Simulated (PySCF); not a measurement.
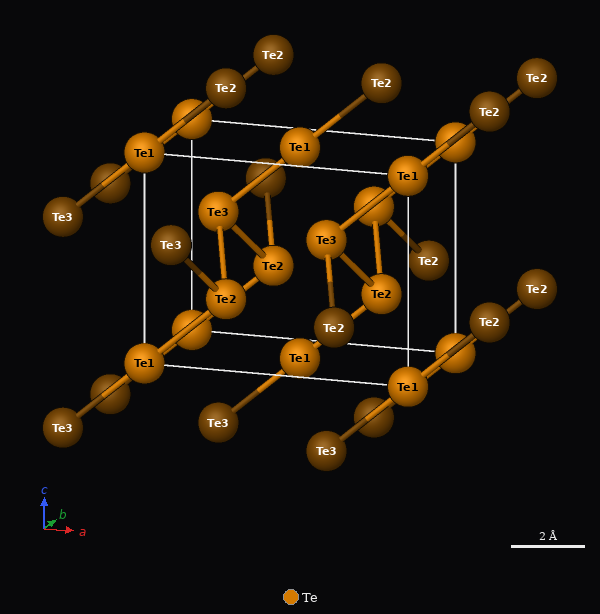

**Figure 1.** The input geometry (ball-and-stick view of the cell 2 times as large as that of the calculation, set on its symmetry axes, seen slightly off an axis; neighbours outside the cell are drawn fainter; atoms are numbered from 1 in the order of the input).

Te: density-of-states run (part 1 of 2)

Te (C2/m, 3 atoms in the cell), computed with Kohn-Sham DFT of a periodic cell in Gaussian orbitals, PBEsol, DZVP-MOLOPT-SR/GTH-PBE, no spin polarisation (PySCF 2.14.0).

The structure derives from a Materials Project entry.

Input:
```python
import json
import numpy as np
from pyscf.pbc import gto, scf, dft, df

cell = gto.Cell()
cell.a = '''
  3.8202894285   -2.1482026000    0.0000000000
  3.8202894285    2.1482026000    0.0000000000
 -0.0942908673    0.0000000000    5.9760906531'''
cell.atom = '''
Te   0.0000000000    0.0000000000    0.0000000000
Te   2.3324045851    0.0000000000    2.0247562264
Te   5.2138834046    0.0000000000    3.9513344267'''
cell.unit = 'A'
cell.basis = 'DZVP-MOLOPT-SR-GTH-q6'
cell.pseudo = 'GTH-PBE-q6'
cell.ke_cutoff = 50  # hartree
cell.exp_to_discard = 0.02
cell.precision = 1e-08
cell.space_group_symmetry = True
cell.symmorphic = False
cell.max_memory = 2940  # MB
cell.verbose = 4
cell.build()

res = {}
kpts = cell.make_kpts([7, 7, 5], space_group_symmetry=True, time_reversal_symmetry=True)
cell.space_group_symmetry = False  # the mesh holds the operations; no search on the supercells of the integral code
mf = dft.KRKS(cell, kpts, xc='pbesol')
mf = mf.multigrid_numint()
mf = mf.smearing(sigma=0.00183747, method='fermi')  # hartree
mf.conv_tol = 1e-07
mf.max_cycle = 60

mf.kernel()
res.update(converged=bool(mf.converged), e_tot=mf.e_tot, nelec=cell.nelectron, nao=cell.nao, mesh=list(map(int, cell.mesh)), a=cell.lattice_vectors().tolist(), coords=cell.atom_coords().tolist(),
           mo_energy=[np.real(x).tolist() for x in mf.mo_energy], mo_occ=[np.real(x).tolist() for x in mf.mo_occ])
res.update(e_free=mf.e_free, e_zero=mf.e_zero)
res.update(kpts=kpts.kpts_scaled_ibz.tolist(), weights=kpts.weights_ibz.tolist())
res['parts'] = {k: float(np.real(v)) for k, v in mf.scf_summary.items() if np.isscalar(v)}
json.dump(res, open('results.json', 'w'))
if not mf.converged:
    raise SystemExit('SCF not converged')

print('levels (eV)')
for i, kp in enumerate(res['kpts'][:40]):
    print('k %7.4f %7.4f %7.4f  ' % tuple(kp), ' '.join('%.3f' % (x * 27.211386) for x in res['mo_energy'][i][:14]))

mf = mf.to_khf()  # unfold to the whole mesh
kpts = mf.kpts
# Mulliken populations
dm, s = np.asarray(mf.make_rdm1()), np.asarray(mf.get_ovlp())
sites = cell.aoslice_by_atom()[:, 2:]
tot = np.einsum('kij,kji->i', dm, s).real / len(kpts)
res['mulliken'] = [cell.atom_charge(i) - tot[a0:a1].sum() for i, (a0, a1) in enumerate(sites)]
print('Mulliken charges', np.round(res['mulliken'], 5))

# density of states, Gaussians of 0.15 eV
e = np.asarray(mf.mo_energy).real.reshape(1, -1) * 27.211386
ef = mf.get_fermi()
ef = np.max(ef) * 27.211386
x = np.arange(-15, 10.01, 0.1) + round(ef, 1)
dos = np.exp(-((x[:, None, None] - e) / 0.15) ** 2 / 2).sum(-1).T / (0.15 * np.sqrt(2 * np.pi) * len(kpts)) * 2
res.update(dos_e=x.tolist(), dos=dos.tolist())
for a, b in zip(x[::5], dos.T[::5]):
    print('%8.2f' % a, ' '.join('%9.4f' % y for y in b))

# density on a uniform mesh
grids = dft.gen_grid.UniformGrids(cell)
grids.mesh = [23, 23, 31]
grids.build()
ni = dft.numint.KNumInt()
rho = [ni.get_rho(cell, x, grids, kpts) for x in [dm]]
np.save('rho.npy', np.reshape(rho, (-1, *grids.mesh)))
res['done'] = True
json.dump(res, open('results.json', 'w'))
```

Run on 2 threads of Intel Xeon @ 2.50GHz (Skylake/Cascade Lake), 189 GiB of memory available, shared host.

Run as:
```bash
OMP_NUM_THREADS=2 python -u run.py > log
```

The program's output:
```
Discarded 0 diffused primitive functions, 0 contracted functions

PySCF version 2.14.0

[INPUT] verbose = 4
[INPUT] num. atoms = 3
[INPUT] num. electrons = 18
[INPUT] charge = 0
[INPUT] spin (= nelec alpha-beta = 2S) = 0
[INPUT] symmetry False subgroup None
[INPUT] Mole.unit = A
[INPUT] Symbol           X                Y                Z      unit          X                Y                Z       unit  Magmom
[INPUT]  1 Te     0.000000000000   0.000000000000   0.000000000000 AA    0.000000000000   0.000000000000   0.000000000000 Bohr   0.0
[INPUT]  2 Te     2.332404585100   0.000000000000   2.024756226400 AA    4.407605877519   0.000000000000   3.826234736904 Bohr   0.0
[INPUT]  3 Te     5.213883404600   0.000000000000   3.951334426700 AA    9.852811680109   0.000000000000   7.466939893028 Bohr   0.0

nuclear repulsion = -25.3243670599853
number of shells = 9
number of NR pGTOs = 135
number of NR cGTOs = 39
basis = DZVP-MOLOPT-SR-GTH-q6
ecp = {}
lattice vectors  a1 [7.219300736, -4.059514574, 0.000000000]
                 a2 [7.219300736, 4.059514574, 0.000000000]
                 a3 [-0.178183915, 0.000000000, 11.293174630]
dimension = 3
low_dim_ft_type = None
Cell volume = 661.935
exp_to_discard = 0.02
rcut = 26.604768384331635 (nimgs = [4 4 3])
precision = 1e-08
pseudo = GTH-PBE-q6
ke_cutoff = 50
    = [29 29 37] mesh (31117 PWs)
[Cell] Point group symbol:  2/m
time reversal: False
k-points in IBZ                         weights
  0:  0.000000,  0.000000,  0.000000    1/245
  1:  0.000000,  0.000000,  0.600000    2/245
  2:  0.000000,  0.000000,  0.800000    2/245
  3:  0.571429, -0.000000, -0.000000    4/245
  4:  0.571429, -0.000000,  0.200000    4/245
  5:  0.571429, -0.000000,  0.400000    4/245
  6:  0.571429, -0.000000,  0.600000    4/245
  7:  0.571429, -0.000000,  0.800000    4/245
  8:  0.571429,  0.428571,  0.000000    2/245
  9:  0.571429,  0.428571,  0.600000    4/245
 10:  0.571429,  0.428571,  0.800000    4/245
 11:  0.571429,  0.571429, -0.000000    2/245
 12:  0.571429,  0.571429,  0.200000    2/245
 13:  0.571429,  0.571429,  0.400000    2/245
 14:  0.571429,  0.571429,  0.600000    2/245
 15:  0.571429,  0.571429,  0.800000    2/245
 16:  0.714286, -0.000000,  0.000000    4/245
 17:  0.714286, -0.000000,  0.200000    4/245
 18:  0.714286, -0.000000,  0.400000    4/245
 19:  0.714286, -0.000000,  0.600000    4/245
 20:  0.714286, -0.000000,  0.800000    4/245
 21:  0.714286,  0.285714,  0.000000    2/245
 22:  0.714286,  0.285714,  0.600000    4/245
 23:  0.714286,  0.285714,  0.800000    4/245
 24:  0.714286,  0.428571,  0.000000    4/245
 25:  0.714286,  0.428571,  0.200000    4/245
 26:  0.714286,  0.428571,  0.400000    4/245
 27:  0.714286,  0.428571,  0.600000    4/245
 28:  0.714286,  0.428571,  0.800000    4/245
 29:  0.714286,  0.571429,  0.000000    4/245
 30:  0.714286,  0.571429,  0.200000    4/245
 31:  0.714286,  0.571429,  0.400000    4/245
 32:  0.714286,  0.571429,  0.600000    4/245
 33:  0.714286,  0.571429,  0.800000    4/245
 34:  0.714286,  0.714286,  0.000000    2/245
 35:  0.714286,  0.714286,  0.200000    2/245
 36:  0.714286,  0.714286,  0.400000    2/245
 37:  0.714286,  0.714286,  0.600000    2/245
 38:  0.714286,  0.714286,  0.800000    2/245
 39:  0.857143, -0.000000, -0.000000    4/245
 40:  0.857143, -0.000000,  0.200000    4/245
 41:  0.857143, -0.000000,  0.400000    4/245
 42:  0.857143, -0.000000,  0.600000    4/245
 43:  0.857143, -0.000000,  0.800000    4/245
 44:  0.857143,  0.142857, -0.000000    2/245
 45:  0.857143,  0.142857,  0.600000    4/245
 46:  0.857143,  0.142857,  0.800000    4/245
 47:  0.857143,  0.285714, -0.000000    4/245
 48:  0.857143,  0.285714,  0.200000    4/245
 49:  0.857143,  0.285714,  0.400000    4/245
 50:  0.857143,  0.285714,  0.600000    4/245
 51:  0.857143,  0.285714,  0.800000    4/245
 52:  0.857143,  0.428571,  0.000000    4/245
 53:  0.857143,  0.428571,  0.200000    4/245
 54:  0.857143,  0.428571,  0.400000    4/245
 55:  0.857143,  0.428571,  0.600000    4/245
 56:  0.857143,  0.428571,  0.800000    4/245
 57:  0.857143,  0.571429, -0.000000    4/245
 58:  0.857143,  0.571429,  0.200000    4/245
 59:  0.857143,  0.571429,  0.400000    4/245
 60:  0.857143,  0.571429,  0.600000    4/245
 61:  0.857143,  0.571429,  0.800000    4/245
 62:  0.857143,  0.714286,  0.000000    4/245
 63:  0.857143,  0.714286,  0.200000    4/245
 64:  0.857143,  0.714286,  0.400000    4/245
 65:  0.857143,  0.714286,  0.600000    4/245
 66:  0.857143,  0.714286,  0.800000    4/245
 67:  0.857143,  0.857143, -0.000000    2/245
 68:  0.857143,  0.857143,  0.200000    2/245
 69:  0.857143,  0.857143,  0.400000    2/245
 70:  0.857143,  0.857143,  0.600000    2/245
 71:  0.857143,  0.857143,  0.800000    2/245

******** <class 'pyscf.pbc.scf.smearing.SmearingKsymAdaptedKRKS'> ********
method = SmearingKsymAdaptedKRKS
initial guess = minao
damping factor = 0
level_shift factor = 0
DIIS = <class 'pyscf.scf.diis.CDIIS'>
diis_start_cycle = 1
diis_space = 8
diis_damp = 0
SCF conv_tol = 1e-07
SCF conv_tol_grad = None
SCF max_cycles = 60
direct_scf = True
direct_scf_tol = 1e-13

******** PBC SCF flags ********
N kpts (BZ) = 245
N kpts (IBZ) = 72
Exchange divergence treatment (exxdiv) = ewald
    madelung (= occupied orbital energy shift) = 0.052403242391662885
    Total energy shift due to Ewald probe charge = -1/2 * Nelec*madelung = -0.471629181525
DF object = <pyscf.pbc.df.fft.FFTDF object>
XC functionals = pbesol
small_rho_cutoff = 0
Uniform grid, mesh = [29 29 37]
Set gradient conv threshold to 0.000316228
nelec by numeric integration = 18.000000000000025
init E= -24.3585923136217
    sigma = 0.00183747  Optimized mu = 0.260694120976  entropy = 0.12235634276
nelec by numeric integration = 17.99999999978307
    Total E(T) = -24.4248681805176  Free energy = -24.4250930066267  E0 = -24.4249805935721
cycle= 1 E= -24.4248681805176  delta_E= -0.0663  |g|= 0.644  |ddm|= 28.7
    sigma = 0.00183747  Optimized mu = 0.242111701689  entropy = 0.190024623001
nelec by numeric integration = 17.99999999979012
    Total E(T) = -24.4091124248979  Free energy = -24.409461589442  E0 = -24.40928700717
cycle= 2 E= -24.4091124248979  delta_E= 0.0158  |g|= 1.76  |ddm|= 8.44
    sigma = 0.00183747  Optimized mu = 0.243845842122  entropy = 0.126650023148
nelec by numeric integration = 17.99999999979573
    Total E(T) = -24.4266498959554  Free energy = -24.4268826115735  E0 = -24.4267662537645
cycle= 3 E= -24.4266498959554  delta_E= -0.0175  |g|= 0.678  |ddm|= 7.76
    sigma = 0.00183747  Optimized mu = 0.245314409432  entropy = 0.144428967483
nelec by numeric integration = 17.999999999792315
    Total E(T) = -24.4294885921624  Free energy = -24.4297539760573  E0 = -24.4296212841099
cycle= 4 E= -24.4294885921624  delta_E= -0.00284  |g|= 0.0422  |ddm|= 2.09
    sigma = 0.00183747  Optimized mu = 0.245545118889  entropy = 0.147521102861
nelec by numeric integration = 17.99999999979222
    Total E(T) = -24.4295054461441  Free energy = -24.429776511745  E0 = -24.4296409789445
cycle= 5 E= -24.4295054461441  delta_E= -1.69e-05  |g|= 0.00592  |ddm|= 0.208
    sigma = 0.00183747  Optimized mu = 0.245509381859  entropy = 0.147096626023
nelec by numeric integration = 17.99999999979224
    Total E(T) = -24.4295066659351  Free energy = -24.4297769515725  E0 = -24.4296418087538
cycle= 6 E= -24.4295066659351  delta_E= -1.22e-06  |g|= 0.000938  |ddm|= 0.0326
    sigma = 0.00183747  Optimized mu = 0.245508245272  entropy = 0.147126531235
nelec by numeric integration = 17.999999999792237
    Total E(T) = -24.4295066207579  Free energy = -24.4297769613452  E0 = -24.4296417910515
cycle= 7 E= -24.4295066207579  delta_E= 4.52e-08  |g|= 0.000117  |ddm|= 0.00489
    sigma = 0.00183747  Optimized mu = 0.245508358058  entropy = 0.147094135533
```

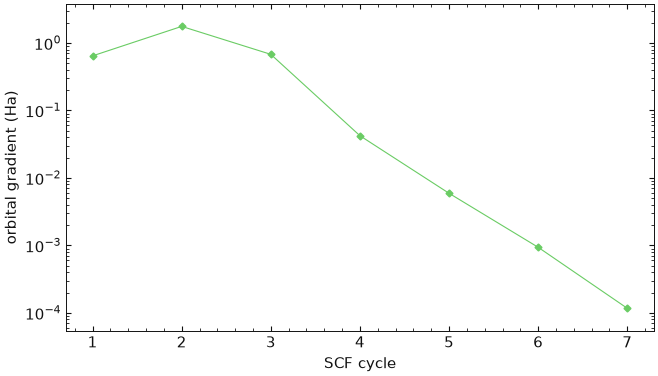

**Figure 2.** Convergence of the self-consistent field: orbital gradient against the SCF cycle. The residual comes down, with one marked jump up, by a factor of about 2.5, at step 2.
